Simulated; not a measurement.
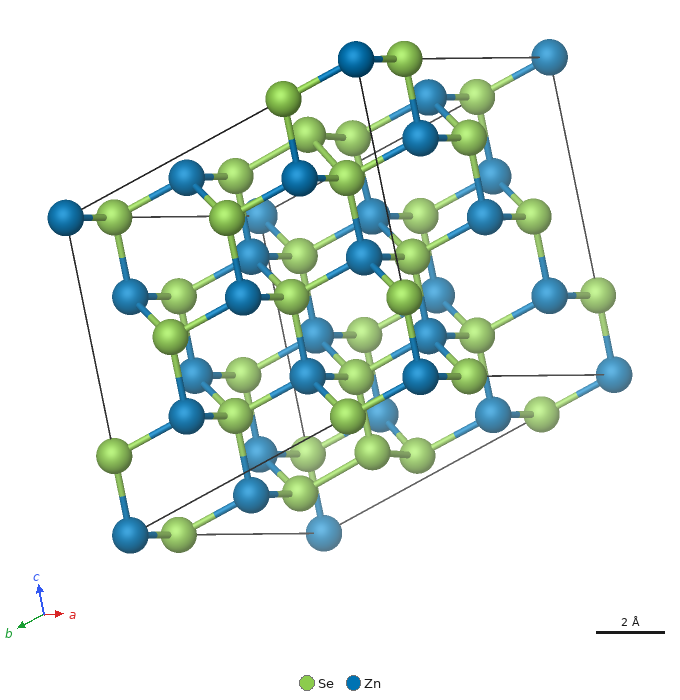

*The input geometry (ball-and-stick view of the cell of the calculation, seen at an oblique angle). An atom can appear more than once, as a periodic image.*

Near neighbours in the periodic cell (some may lie outside the picture): Se has 4 Se at 2.36 to 2.56 Å; Zn has 4 Se at 2.37 to 2.59 Å; Se has 1 Se at 2.36 to 2.56 Å and 3 Zn at 2.37 to 2.59 Å; Se has 4 Zn at 2.48 Å.

Zn15Se17: geometry relaxation (part 1 of 4)

The run: geometry relaxation of Zn15Se17 (defect cell, 32 atoms in the cell). Method and program: DFT PBE, scalar-relativistic, plane waves, PAW, no spin polarisation.

The structure derives from a Materials Project entry. It belongs to a series of runs on one base structure; here: Se on a Zn site (a), charge +0, atoms relaxed at the host's cell.

## What the program printed
```
Engine: dft, aarch64-unknown-linux-gnu
Pseudopotentials: kind: paw
Pseudopotential: Se, paw, valence charge 16, recommended cutoff 420 eV (normal), Se.paw
Pseudopotential: Zn, paw, valence charge 12, recommended cutoff 420 eV (normal), Zn.paw
Functional definition: PBE
  parameter kappa = 0.804
  parameter beta = 0.06672455060314922
  exchange = pbe_x(kappa = kappa, mu = beta*pi^2/3)
  correlation = pbe_c(beta = beta)
Crystal: 32 atoms, lattice volume = 753.224 Å³
Basis set: ecut = 420 eV, 14771 PW (Γ), exchange–correlation on 144×144×144 points (8 copies of the dense FFT grid, shifted against one another)
Bands: 272, of which v1, the nominal top of the filled ones, is band 226 counted from 1 (225 counted from 0)
Symmetry: 1 space group operations
Space group: P1 (ITA 1), of the structure as read, at distance tolerance 9.1e-5 Å
k-points: 4 of 8 (time reversal used)
Non-local potential: Se, projectors of the file, l = 0: 2, l = 1: 2, l = 2: 3, l = 3: 1
Non-local potential: Zn, projectors of the file, l = 0: 2, l = 1: 2, l = 2: 3, l = 3: 1
PAW form: soft (Blöchl's): semilocal exchange-correlation on the pseudo side does not see the compensation charge
PAW one-centre angular grid: Se, 590 points (default); XC on 64 Gauss nodes
PAW one-centre angular grid: Zn, 590 points (default); XC on 64 Gauss nodes
Initial density: superposition of atomic densities (neutral atoms: chi_scale 0, normalization atom), corrected by the library's trained network
Initial wavefunctions: pseudopotential atomic-orbital guess
Functional: x = pbe(κ = 0.804, μ = 0.2195149727645171), c = pbe(β = 0.06672455060314922)
SCF iter   1: F=—  HF=-142777.467734 eV  |F-HF|=—  |Δ(HF+E_count)|=         —  Δρ=4.10e-3  dr2=3.32e-1  ethr=1.77e-3  ⟨swp⟩=6.0  Hψ=4223  notcnv=0  defer=3
preconditioner: auto → LDOS  [metal: Δε(μ)=0.009 eV  Ē_g=10.747 eV  σ=0.010 eV  W_gap=0.47  n_scr=200 (ndim 8)  ℏωp=22.7 eV  f_vac=0.125  D(μ)=46.39/eV (n_scr^D=458)  β→1.0]
SCF iter   2: F=—  HF=-142777.454674 eV  |F-HF|=—  |Δ(HF+E_count)|=   1.31e-2  Δρ=3.95e-3  dr2=1.81e-1  ethr=7.35e-5  ⟨swp⟩=3.0  Hψ=2177  notcnv=0  defer=154
SCF iter   3: F=—  HF=-142777.425051 eV  |F-HF|=—  |Δ(HF+E_count)|=   2.96e-2  Δρ=1.53e-3  dr2=5.44e-2  ethr=4.01e-5  ⟨swp⟩=3.0  Hψ=1875  notcnv=0  defer=154
SCF iter   4: F=—  HF=-142777.421705 eV  |F-HF|=—  |Δ(HF+E_count)|=   3.35e-3  Δρ=1.85e-3  dr2=4.93e-2  ethr=1.20e-5  ⟨swp⟩=3.0  Hψ=1862  notcnv=0  defer=154
SCF iter   5: F=—  HF=-142777.417375 eV  |F-HF|=—  |Δ(HF+E_count)|=   4.33e-3  Δρ=8.57e-4  dr2=1.71e-2  ethr=1.09e-5  ⟨swp⟩=2.5  Hψ=1530  notcnv=0  defer=154
SCF iter   6: F=—  HF=-142777.415845 eV  |F-HF|=—  |Δ(HF+E_count)|=   1.53e-3  Δρ=6.85e-4  dr2=8.99e-3  ethr=3.78e-6  ⟨swp⟩=2.0  Hψ=1042  notcnv=0  defer=154
SCF iter   7: F=—  HF=-142777.415537 eV  |F-HF|=—  |Δ(HF+E_count)|=   3.09e-4  Δρ=6.66e-4  dr2=6.28e-3  ethr=1.99e-6  ⟨swp⟩=2.0  Hψ=1471  notcnv=0  defer=154
SCF iter   8: F=—  HF=-142777.414987 eV  |F-HF|=—  |Δ(HF+E_count)|=   5.50e-4  Δρ=5.26e-4  dr2=4.59e-3  ethr=1.39e-6  ⟨swp⟩=2.0  Hψ=1425  notcnv=0  defer=154
SCF iter   9: F=—  HF=-142777.414562 eV  |F-HF|=—  |Δ(HF+E_count)|=   4.25e-4  Δρ=4.04e-4  dr2=2.85e-3  ethr=1.02e-6  ⟨swp⟩=2.0  Hψ=982  notcnv=0  defer=154
SCF iter  10: F=—  HF=-142777.414176 eV  |F-HF|=—  |Δ(HF+E_count)|=   3.86e-4  Δρ=2.62e-4  dr2=1.26e-3  ethr=6.31e-7  ⟨swp⟩=2.0  Hψ=1442  notcnv=0  defer=154
SCF iter  11: F=—  HF=-142777.414013 eV  |F-HF|=—  |Δ(HF+E_count)|=   1.63e-4  Δρ=1.80e-4  dr2=5.06e-4  ethr=2.79e-7  ⟨swp⟩=2.0  Hψ=1503  notcnv=0  defer=154
SCF iter  12: F=—  HF=-142777.413953 eV  |F-HF|=—  |Δ(HF+E_count)|=   5.94e-5  Δρ=1.19e-4  dr2=2.29e-4  ethr=1.12e-7  ⟨swp⟩=2.0  Hψ=1435  notcnv=0  defer=154
SCF iter  13: F=—  HF=-142777.413944 eV  |F-HF|=—  |Δ(HF+E_count)|=   9.71e-6  Δρ=7.75e-5  dr2=9.71e-5  ethr=5.07e-8  ⟨swp⟩=2.0  Hψ=1434  notcnv=0  defer=154
SCF iter  14: F=—  HF=-142777.413937 eV  |F-HF|=—  |Δ(HF+E_count)|=   7.18e-6  Δρ=4.93e-5  dr2=4.89e-5  ethr=2.15e-8  ⟨swp⟩=2.0  Hψ=1431  notcnv=0  defer=154
SCF iter  15: F=—  HF=-142777.413936 eV  |F-HF|=—  |Δ(HF+E_count)|=   3.70e-7  Δρ=3.73e-5  dr2=3.05e-5  ethr=1.08e-8  ⟨swp⟩=2.0  Hψ=942  notcnv=0  defer=154
SCF iter  16: F=—  HF=-142777.413937 eV  |F-HF|=—  |Δ(HF+E_count)|=   3.88e-7  Δρ=3.58e-5  dr2=2.03e-5  ethr=6.74e-9  ⟨swp⟩=2.0  Hψ=1430  notcnv=0  defer=154
SCF iter  17: F=-142777.413922 eV  HF=-142777.413935 eV  |F-HF|=1.24e-5  |Δ(HF+E_count)|=   2.01e-6  Δρ=2.56e-5  dr2=1.40e-5  ethr=3.46e-9  ⟨swp⟩=14.5  Hψ=10417  notcnv=0
SCF 1 converged in 17 iterations: F = -142777.413922 eV  dr2 = 1.40e-5
  greatest PAW one-centre occupation: 1.000 electrons in one spin orbital (limit 2), on the Se atom at site 0 (counted from 0), in its partial waves of l = 2
relax step   1: F+E_penalty+E_count = -142777.41392213 eV  Δ(F+E_penalty+E_count) = +0.000e0 eV  max|allowed force component| = 1.586e0 eV/Å  Δτ_max = 0.0000 Å  (17 SCF iters, dr2 threshold 1.56e-5 eV, accepted)
Initial density: handed on by an earlier stage of this run
Initial wavefunctions: those handed on with the density
iter 1 solved again at ethr=1.98e-4 eV; its pass at ethr=3.10e-3 eV (dr2=8.95e-1 eV) is discarded
SCF iter   1: F=—  HF=-142778.683289 eV  |F-HF|=—  |Δ(HF+E_count)|=         —  Δρ=8.19e-3  dr2=8.96e-1  ethr=1.98e-4  ⟨swp⟩=1.0  Hψ=3329  notcnv=0  defer=157
preconditioner: auto → Resta (q_TF=auto, 2.506 Å⁻¹)  ε∞=5.5  [insulator: Δε(μ)=0.100 eV  Ē_g=10.763 eV  σ=0.010 eV  W_gap=1.00  n_scr=200 (ndim 8)  ℏωp=22.7 eV  f_vac=0.122  D(μ)=0.00/eV (n_scr^D=0)  ε∞_Penn≈5.5]
SCF iter   2: F=—  HF=-142778.537727 eV  |F-HF|=—  |Δ(HF+E_count)|=   1.46e-1  Δρ=4.01e-3  dr2=1.56e-1  ethr=1.98e-4  ⟨swp⟩=3.0  Hψ=1483  notcnv=0  defer=157
preconditioner: auto → LDOS  [metal: Δε(μ)=0.009 eV  Ē_g=10.765 eV  σ=0.010 eV  W_gap=0.45  n_scr=200 (ndim 8)  ℏωp=22.7 eV  f_vac=0.123  D(μ)=54.41/eV (n_scr^D=602)  β→1.0]
SCF iter   3: F=—  HF=-142778.527792 eV  |F-HF|=—  |Δ(HF+E_count)|=   9.94e-3  Δρ=2.12e-3  dr2=7.97e-2  ethr=3.45e-5  ⟨swp⟩=3.0  Hψ=2196  notcnv=0  defer=156
SCF iter   4: F=—  HF=-142778.519217 eV  |F-HF|=—  |Δ(HF+E_count)|=   8.58e-3  Δρ=1.66e-3  dr2=4.50e-2  ethr=1.76e-5  ⟨swp⟩=2.2  Hψ=1525  notcnv=0  defer=156
SCF iter   5: F=—  HF=-142778.518371 eV  |F-HF|=—  |Δ(HF+E_count)|=   8.46e-4  Δρ=1.49e-3  dr2=3.02e-2  ethr=9.96e-6  ⟨swp⟩=2.0  Hψ=1524  notcnv=0  defer=156
SCF iter   6: F=—  HF=-142778.516436 eV  |F-HF|=—  |Δ(HF+E_count)|=   1.94e-3  Δρ=6.45e-4  dr2=1.11e-2  ethr=6.68e-6  ⟨swp⟩=2.0  Hψ=1516  notcnv=0  defer=156
SCF iter   7: F=—  HF=-142778.515401 eV  |F-HF|=—  |Δ(HF+E_count)|=   1.03e-3  Δρ=5.60e-4  dr2=6.39e-3  ethr=2.45e-6  ⟨swp⟩=2.0  Hψ=954  notcnv=0  defer=156
SCF iter   8: F=—  HF=-142778.514636 eV  |F-HF|=—  |Δ(HF+E_count)|=   7.65e-4  Δρ=4.73e-4  dr2=3.44e-3  ethr=1.41e-6  ⟨swp⟩=2.0  Hψ=1182  notcnv=0  defer=156
SCF iter   9: F=—  HF=-142778.514451 eV  |F-HF|=—  |Δ(HF+E_count)|=   1.86e-4  Δρ=3.00e-4  dr2=1.28e-3  ethr=7.62e-7  ⟨swp⟩=2.0  Hψ=1307  notcnv=0  defer=156
SCF iter  10: F=—  HF=-142778.514394 eV  |F-HF|=—  |Δ(HF+E_count)|=   5.66e-5  Δρ=1.59e-4  dr2=4.74e-4  ethr=2.83e-7  ⟨swp⟩=2.0  Hψ=1543  notcnv=0  defer=156
SCF iter  11: F=—  HF=-142778.514406 eV  |F-HF|=—  |Δ(HF+E_count)|=   1.20e-5  Δρ=1.38e-4  dr2=3.53e-4  ethr=1.05e-7  ⟨swp⟩=2.0  Hψ=1342  notcnv=0  defer=156
SCF iter  12: F=—  HF=-142778.514391 eV  |F-HF|=—  |Δ(HF+E_count)|=   1.52e-5  Δρ=1.20e-4  dr2=2.78e-4  ethr=7.82e-8  ⟨swp⟩=2.0  Hψ=1266  notcnv=0  defer=156
SCF iter  13: F=—  HF=-142778.514367 eV  |F-HF|=—  |Δ(HF+E_count)|=   2.42e-5  Δρ=9.75e-5  dr2=1.83e-4  ethr=6.16e-8  ⟨swp⟩=2.0  Hψ=937  notcnv=0  defer=156
SCF iter  14: F=—  HF=-142778.514348 eV  |F-HF|=—  |Δ(HF+E_count)|=   1.83e-5  Δρ=7.62e-5  dr2=1.05e-4  ethr=4.05e-8  ⟨swp⟩=2.0  Hψ=1080  notcnv=0  defer=156
SCF iter  15: F=-142778.514303 eV  HF=-142778.514334 eV  |F-HF|=3.15e-5  |Δ(HF+E_count)|=   1.40e-5  Δρ=5.50e-5  dr2=4.59e-5  ethr=2.21e-8  ⟨swp⟩=13.5  Hψ=9101  notcnv=0
SCF 2 converged in 15 iterations: F = -142778.514303 eV  dr2 = 4.59e-5
[... from here on the iterations of each SCF are left out, up to the last one ...]
relax step   2: F+E_penalty+E_count = -142778.51430273 eV  Δ(F+E_penalty+E_count) = -1.100e0 eV  max|allowed force component| = 1.040e0 eV/Å  Δτ_max = 0.1948 Å  (15 SCF iters, dr2 threshold 1.00e-4 eV, accepted)
preconditioner: auto → Resta (q_TF=auto, 2.506 Å⁻¹)  ε∞=5.4  [insulator: Δε(μ)=0.383 eV  Ē_g=10.785 eV  σ=0.010 eV  W_gap=1.00  n_scr=200 (ndim 8)  ℏωp=22.7 eV  f_vac=0.123  D(μ)=0.00/eV (n_scr^D=0)  ε∞_Penn≈5.4]
SCF 3 converged in 7 iterations: F = -142778.975049 eV  dr2 = 4.63e-5
relax step   3: F+E_penalty+E_count = -142778.97504867 eV  Δ(F+E_penalty+E_count) = -4.607e-1 eV  max|allowed force component| = 1.283e0 eV/Å  Δτ_max = 0.1950 Å  (7 SCF iters, dr2 threshold 6.76e-5 eV, accepted)
preconditioner: auto → Resta (q_TF=auto, 2.506 Å⁻¹)  ε∞=5.4  [insulator: Δε(μ)=0.605 eV  Ē_g=10.794 eV  σ=0.010 eV  W_gap=1.00  n_scr=200 (ndim 8)  ℏωp=22.7 eV  f_vac=0.123  D(μ)=0.00/eV (n_scr^D=0)  ε∞_Penn≈5.4]
SCF 4 converged in 6 iterations: F = -142779.307454 eV  dr2 = 3.81e-5
relax step   4: F+E_penalty+E_count = -142779.30745443 eV  Δ(F+E_penalty+E_count) = -3.324e-1 eV  max|allowed force component| = 1.225e0 eV/Å  Δτ_max = 0.1956 Å  (6 SCF iters, dr2 threshold 1.00e-4 eV, accepted)
preconditioner: auto → Resta (q_TF=auto, 2.506 Å⁻¹)  ε∞=5.4  [insulator: Δε(μ)=1.015 eV  Ē_g=10.799 eV  σ=0.010 eV  W_gap=1.00  n_scr=200 (ndim 8)  ℏωp=22.7 eV  f_vac=0.124  D(μ)=0.00/eV (n_scr^D=0)  ε∞_Penn≈5.4]
SCF 5 converged in 6 iterations: F = -142779.504402 eV  dr2 = 3.32e-5
relax step   5: F+E_penalty+E_count = -142779.50440238 eV  Δ(F+E_penalty+E_count) = -1.969e-1 eV  max|allowed force component| = 3.881e-1 eV/Å  Δτ_max = 0.1950 Å  (6 SCF iters, dr2 threshold 1.00e-4 eV, accepted)
preconditioner: auto → Resta (q_TF=auto, 2.506 Å⁻¹)  ε∞=5.4  [insulator: Δε(μ)=1.374 eV  Ē_g=10.807 eV  σ=0.010 eV  W_gap=1.00  n_scr=200 (ndim 8)  ℏωp=22.7 eV  f_vac=0.123  D(μ)=0.00/eV (n_scr^D=0)  ε∞_Penn≈5.4]
SCF 6 converged in 7 iterations: F = -142779.604255 eV  dr2 = 9.05e-6
relax step   6: F+E_penalty+E_count = -142779.60425549 eV  Δ(F+E_penalty+E_count) = -9.985e-2 eV  max|allowed force component| = 2.509e-1 eV/Å  Δτ_max = 0.2000 Å  (7 SCF iters, dr2 threshold 1.51e-5 eV, accepted)
preconditioner: auto → Resta (q_TF=auto, 2.506 Å⁻¹)  ε∞=5.4  [insulator: Δε(μ)=1.325 eV  Ē_g=10.801 eV  σ=0.010 eV  W_gap=1.00  n_scr=200 (ndim 8)  ℏωp=22.7 eV  f_vac=0.123  D(μ)=0.00/eV (n_scr^D=0)  ε∞_Penn≈5.4]
SCF 7 converged in 6 iterations: F = -142779.632463 eV  dr2 = 4.08e-6
relax step   7: F+E_penalty+E_count = -142779.63246296 eV  Δ(F+E_penalty+E_count) = -2.821e-2 eV  max|allowed force component| = 4.979e-2 eV/Å  Δτ_max = 0.0380 Å  (6 SCF iters, dr2 threshold 6.32e-6 eV, accepted)
preconditioner: auto → Resta (q_TF=auto, 2.506 Å⁻¹)  ε∞=5.4  [insulator: Δε(μ)=1.357 eV  Ē_g=10.791 eV  σ=0.010 eV  W_gap=1.00  n_scr=200 (ndim 8)  ℏωp=22.7 eV  f_vac=0.123  D(μ)=0.00/eV (n_scr^D=0)  ε∞_Penn≈5.4]
SCF 8 converged in 7 iterations: F = -142779.635179 eV  dr2 = 9.73e-8
relax step   8: F+E_penalty+E_count = -142779.63517923 eV  Δ(F+E_penalty+E_count) = -2.716e-3 eV  max|allowed force component| = 2.657e-2 eV/Å  Δτ_max = 0.0154 Å  (7 SCF iters, accepted)
SCF iter   1: F=—  HF=-142779.636018 eV  |F-HF|=—  |Δ(HF+E_count)|=         —  Δρ=3.12e-4  dr2=5.34e-4  ethr=1.40e-6  ⟨swp⟩=3.0  Hψ=1897  notcnv=0  defer=160
preconditioner: auto → Resta (q_TF=auto, 2.506 Å⁻¹)  ε∞=5.4  [insulator: Δε(μ)=1.363 eV  Ē_g=10.787 eV  σ=0.010 eV  W_gap=1.00  n_scr=200 (ndim 8)  ℏωp=22.7 eV  f_vac=0.123  D(μ)=0.00/eV (n_scr^D=0)  ε∞_Penn≈5.4]
SCF iter   2: F=—  HF=-142779.635869 eV  |F-HF|=—  |Δ(HF+E_count)|=   1.49e-4  Δρ=1.48e-4  dr2=9.77e-5  ethr=1.18e-7  ⟨swp⟩=2.0  Hψ=1836  notcnv=0  defer=160
SCF iter   3: F=—  HF=-142779.635505 eV  |F-HF|=—  |Δ(HF+E_count)|=   3.64e-4  Δρ=2.72e-5  dr2=5.53e-6  ethr=2.16e-8  ⟨swp⟩=2.0  Hψ=1804  notcnv=0  defer=160
SCF iter   4: F=—  HF=-142779.635506 eV  |F-HF|=—  |Δ(HF+E_count)|=   9.96e-7  Δρ=1.61e-5  dr2=1.86e-6  ethr=1.22e-9  ⟨swp⟩=2.0  Hψ=1812  notcnv=0  defer=160
SCF iter   5: F=—  HF=-142779.635506 eV  |F-HF|=—  |Δ(HF+E_count)|=   3.89e-8  Δρ=9.64e-6  dr2=7.16e-7  ethr=4.11e-10  ⟨swp⟩=2.0  Hψ=1432  notcnv=0  defer=160
SCF iter   6: F=-142779.635506 eV  HF=-142779.635506 eV  |F-HF|=3.16e-8  |Δ(HF+E_count)|=   1.57e-7  Δρ=2.37e-6  dr2=7.55e-8  ethr=2.21e-11  ⟨swp⟩=11.0  Hψ=8256  notcnv=0
SCF 9 converged in 6 iterations: F = -142779.635506 eV  dr2 = 7.55e-8
relax step   9: F+E_penalty+E_count = -142779.63550613 eV  Δ(F+E_penalty+E_count) = -3.269e-4 eV  max|allowed force component| = 9.573e-3 eV/Å  Δτ_max = 0.0114 Å  (6 SCF iters, accepted)
```

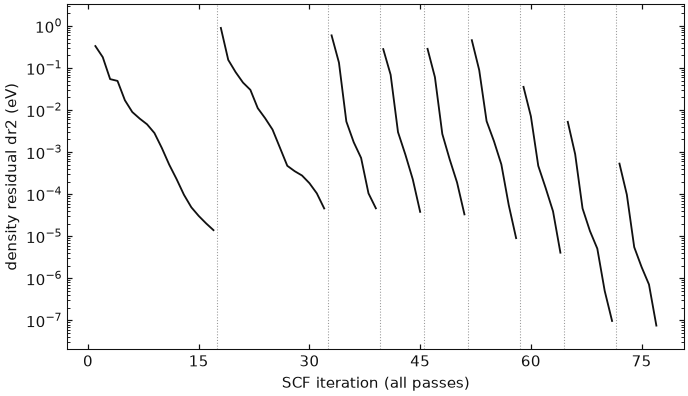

*Convergence of the self-consistent field: density residual dr2 against the SCF iteration. The dotted lines part the SCF passes of the relaxation: geometry steps, rejected trials and re-solves on a re-selected basis.*

The 9 passes take 6 to 17 iterations each, 77 in all.

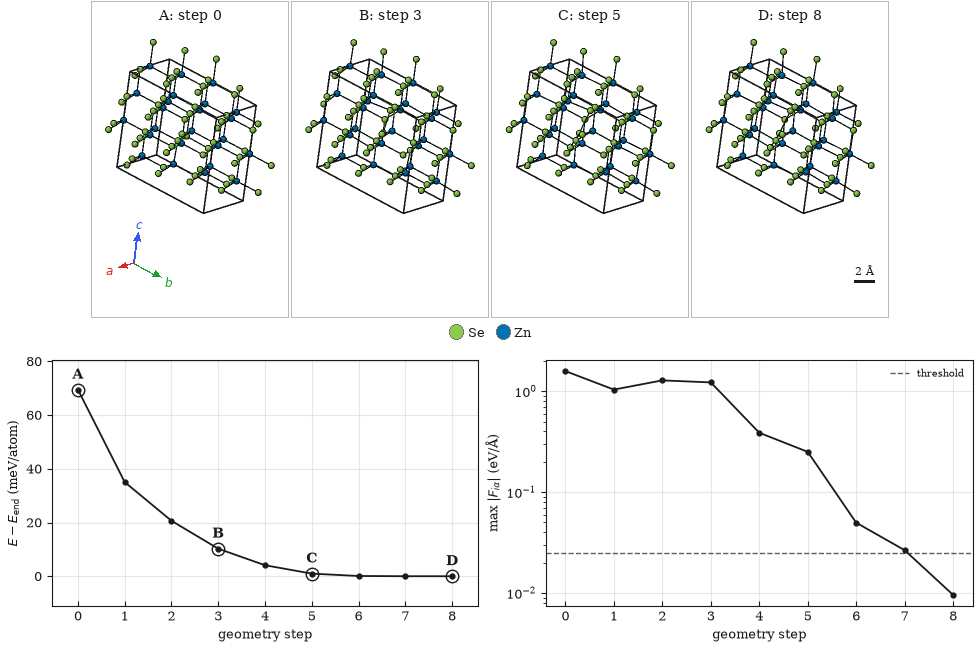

*Frames of the relaxation (ball-and-stick view of the cell of the calculation (origin shifted), with bonded neighbours outside it, seen slightly off an axis) above the curves, on which the letters mark them (the first geometry is step 0 here and step 1 in the log).*

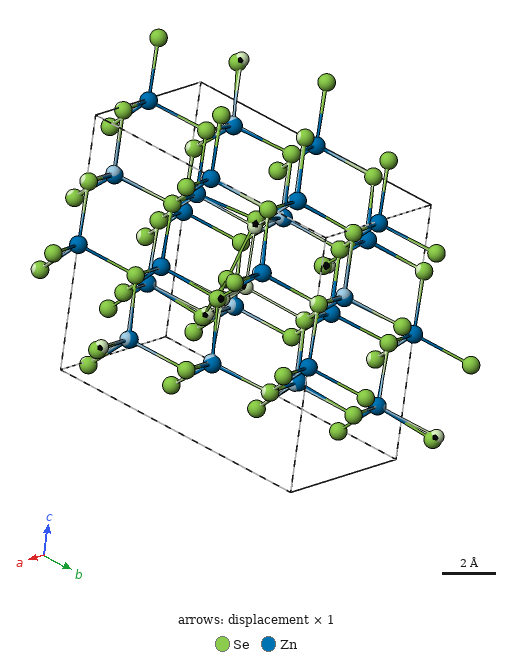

*Start (faint) and end (solid) with the displacements as black arrows, at true length (ball-and-stick view of the cell of the calculation (origin shifted), with bonded neighbours outside it, seen slightly off an axis).*

After 8 geometry steps the energy has fallen by 69.4 meV per atom. Largest force component: 1.6 eV/Å at the start, 0.0096 eV/Å at the end. Se1 moves most: 0.78 Å. By element the largest moves are Se 0.78 Å, Zn 0.13 Å. The cell doesn't change. Among the contacts that change: Se1–Se17 2.513 → 3.341 Å, Se1–Se28 2.360 → 2.578 Å, Zn15–Se26 2.370 → 2.502 Å, Zn16–Se32 2.592 → 2.476 Å. Near contacts open: Se1–Se17 (2.51 → 3.34 Å). Among the angles that change: Se1–Se28–Zn12 109.4° → 86.7°, Se1–Se26–Zn10 105.6° → 86.7°, Se1–Se32–Zn16 105.0° → 86.7°. (Atoms are counted from 1 in the order of the input.)

```
SCF converged after 6 iterations
Free energy (F): -142779.635506 eV
Harris-Foulkes:  -142779.635506 eV  (|F-HF|=3.16e-8)
Internal energy: -142779.635506 eV  (E = F + TS)
E sigma→0 (E₀):  -142779.635506 eV
Fermi energy:    7.528732 eV
--- Per-component energies (eV) ---
  E_band       = -6644.069358
  E_kinetic    = 3979.245113
  E_local      = -71672.799394  (includes V_loc(G=0)·N_el)
  E_nonlocal   = -910.607863
  E_hartree    = 33322.969354
  E_xc         = -3825.444649
  E_vxc        = -2443.132912  (∫ρ·V_xc dr)
  E_paw        = -59917.301740  (= ΣΔE_a)
  E_vpaw       = -2242.690902  (= ΣTr[D̂ρ^β])
  E_aug_tail   = -0.015165  (compensation charges beyond the density's cutoff)
  E_ewald      = -43755.681161
  E_smearing   = -0.000000  (= −TS)
  E_closure    = -0.000000  (closes the sum)
  Σ components = -142779.635506   (vs F -142779.635506, Δ=0.00e0)
```

The PBE relaxation behind this (32 atoms in its input) took 6.9 min of wall time on 4 threads of Arm Neoverse V2, with a peak memory of 3.8 GiB. The command was `dft run input.yaml --threads 4 --pin off --max-ram 10240MiB --backend cpu --events-out ev --progress --plain --runs-dir out`. The machine was shared, and the program was a development build.
